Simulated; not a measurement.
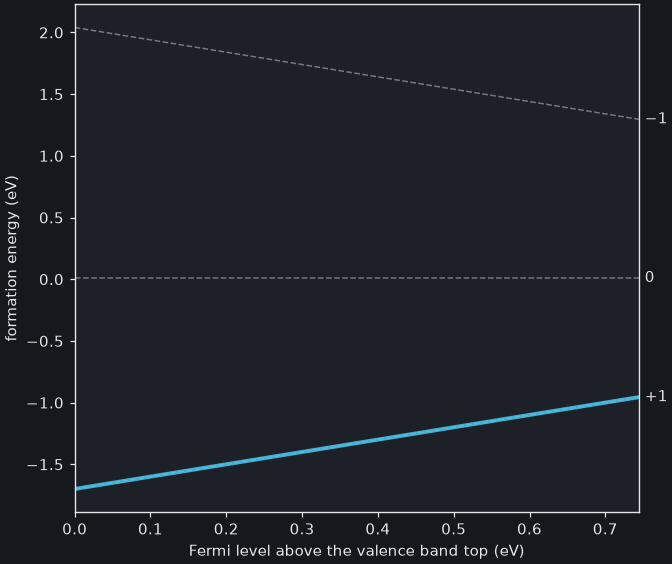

Formation energy of each charge state against the Fermi level for substitution (removed O, added F) in ZnO. The thick line follows the lowest charge state; the axis spans the host's computed gap.

Of the charges run, +1 is the lowest at every Fermi level in the gap, so no transition level between them lies inside it. Of the charges run, the lowest is +1 at the valence band top, +1 at mid-gap and +1 at the conduction band bottom, 0.74 eV higher. With the Fermi level at mid-gap the formation energy is −1.3 eV against the elements' standard states.

Computed with an electronic-structure code: charge states of a point defect in a periodic supercell, each relaxed, energies over the elements' standard states with the Fermi level at the host's valence band top, point-charge and potential alignment terms added, no band filling term, levels over that top; plane waves with PAW datasets; energies extrapolated to zero smearing. Level: PBE, allowed.

host atoms in supercell 48; wave cutoff 420 eV; k mesh 2×2×2; occupations Gaussian; smearing width 0.01 eV; k shift (0.5, 0.5, 0.5) (mesh steps); start displacement 0 Å; defect kind substitution; removed element O; added element F; defect place (0.6667, 0.3333, 0.8797) (fraction of the host cell vector); host gap 0.744 eV; static dielectric xx yy zz (10.55, 10.55, 11.59).

Cell as given: a = 3.279 Å, b = 3.279 Å, c = 5.293 Å, α = 90.00°, β = 90.00°, γ = 120.00°; 4 atoms.

Keep in mind: charged cell in a neutralising background; coarse k mesh; fractional moment from partly filled bands; narrow smearing for a metal; potential alignment in doubt; small supercell; symmetry that the supercell leaves at the site kept.

Wall time of the runs with 48 atoms in the input: PBE single point, 22 s; PBE relaxation (3 runs), 77 s to 4 min each. They ran on 4 threads of Arm Neoverse V1. Launch command of the longest: `dft run input.yaml --threads 4 --pin off --max-ram 10240MiB --backend cpu --events-out ev --progress --plain --runs-dir out`. This isn't a like-for-like benchmark. The machines were shared, and the program was a development build.
